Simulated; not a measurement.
A series of calculations on AlGaN2

Part 1: One mode

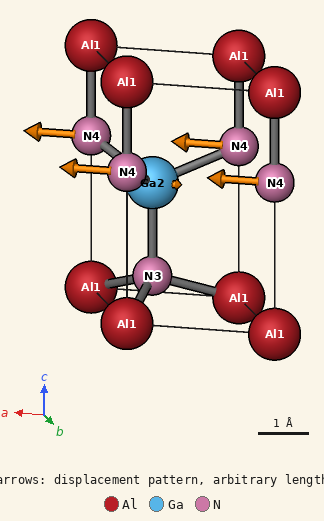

One vibrational mode of crystalline AlGaN2 relaxed at 11 GPa at the zone centre. The orange arrows give the relative displacements of the atoms. A ball-and-stick model of the cell of the calculation, seen from a free direction.

Theory: DFT PBEsol, scalar-relativistic, plane waves, PAW. Set-up: plane-wave cutoff 420 eV; k-point mesh 12 × 12 × 6; occupations fixed; target pressure 11 GPa; no spin polarisation.

Frequencies are those without the non-analytic (LO–TO) term.

Describe the mode and give its frequency.

This is the E mode (doubly degenerate; one member of the set is drawn) at 607 cm⁻¹, optical level 3 of 6, counted from below, infrared- and Raman-active by symmetry. The Al and N (1c) atoms hardly move; the N (1a) sublattice moves against the Ga sublattice, along a; it stretches the Ga–N bonds (1.90 Å); the kinetic energy is shared as N 86 %, Ga 14 %. Its infrared intensity is 28 (D/Å)²/amu for the set.

Part 2: Softest mode

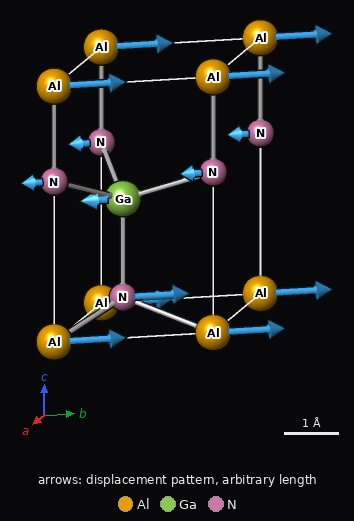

The lowest optical mode of solid AlGaN₂ relaxed at 22 GPa, space group P3m1 (No. 156), at the zone centre. The blue arrows are the displacements of the atoms (eigenvector over the root of the mass), of arbitrary overall length and sign. Style: ball-and-stick. Shown: the cell of the calculation, slightly off an axis.

Method: DFT PBEsol, scalar-relativistic, plane waves, PAW.

Input
```yaml
crystal:
  lattice:
    - [3.0526348261, 0.0, 0.0]
    - [-1.526317413, 2.6436593078, 0.0]
    - [0.0, 0.0, 4.9341563074]
  atoms:
    - { symbol: Al, position: [0.0, 0.0, 1.0001859148] }
    - { symbol: Ga, position: [0.6666666667, 0.3333333333, 0.4969748275] }
    - { symbol: "N", position: [0.6666666667, 0.3333333333, 0.1119659114] }
    - { symbol: "N", position: [0.0, 0.0, 0.6272733562] }
basis:
  ecutwfc: 420
kpoints:
  mp_grid: { grid: [12, 12, 6] }
hamiltonian:
  xc: pbesol
scf:
  occupations: { method: fixed }
output:
  eigenvalues: true
phonons:
  method: dfpt
  dielectric: true
  rigid_motions: translations
  eigenvectors: true
```

Run as
```bash
dft run input.yaml --threads 1 --pin off --max-ram 3072MiB --backend cpu --events-out ev --progress --plain --runs-dir out
```

Frequencies are those without the non-analytic (LO–TO) term.

> Is the structure stable against all modes at this point?

Yes: this softest mode has a real frequency, and so have all others here. That speaks for this wave vector alone: the rest of the zone isn't judged here. This is the E mode (doubly degenerate; one member of the set is drawn) at 174 cm⁻¹, the lowest optical level, infrared- and Raman-active by symmetry. The Al and N (1c) sublattices move against the Ga and N (1a) sublattices, along b; it mainly bends the Al–N, Ga–N bonds; the kinetic energy is shared as Al 45 %, Ga 30 %, N 25 %. Its infrared intensity is 0.012 (D/Å)²/amu for the set.

Part 3: Softest mode

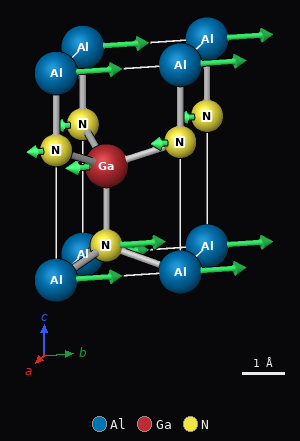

The lowest optical mode of crystalline AlGaN₂ relaxed at 5 GPa, space group P3m1 (No. 156), at the zone centre. The green arrows give the relative displacements of the atoms. A ball-and-stick model of the cell of the calculation, seen slightly off an axis.

All numbers below come from DFT PBEsol, scalar-relativistic, plane waves, PAW. Settings: plane-wave cutoff 420 eV; k-point mesh 12 × 12 × 6; occupations fixed; target pressure 5 GPa; no spin polarisation.

Frequencies are those without the non-analytic (LO–TO) term.

> Is this crystal at a minimum with respect to the drawn distortion?

Yes: this softest mode has a real frequency, and so have all others here. That speaks for this wave vector alone: the rest of the zone isn't judged here. This is the E mode (doubly degenerate; one member of the set is drawn) at 180 cm⁻¹, the lowest optical level, infrared- and Raman-active by symmetry. The Al and N (1c) sublattices move against the Ga and N (1a) sublattices, along b; it mainly bends the Al–N, Ga–N bonds; the kinetic energy is shared as Al 46 %, Ga 30 %, N 24 %. Its infrared intensity is 0.029 (D/Å)²/amu for the set.

Run times: 3 timed runs behind this (PBEsol phonon) needed 2.6 to 2.7 min of wall time each, on one thread of Intel Xeon 6975P-C (Granite Rapids). The hosts were shared, and the program was a development build.
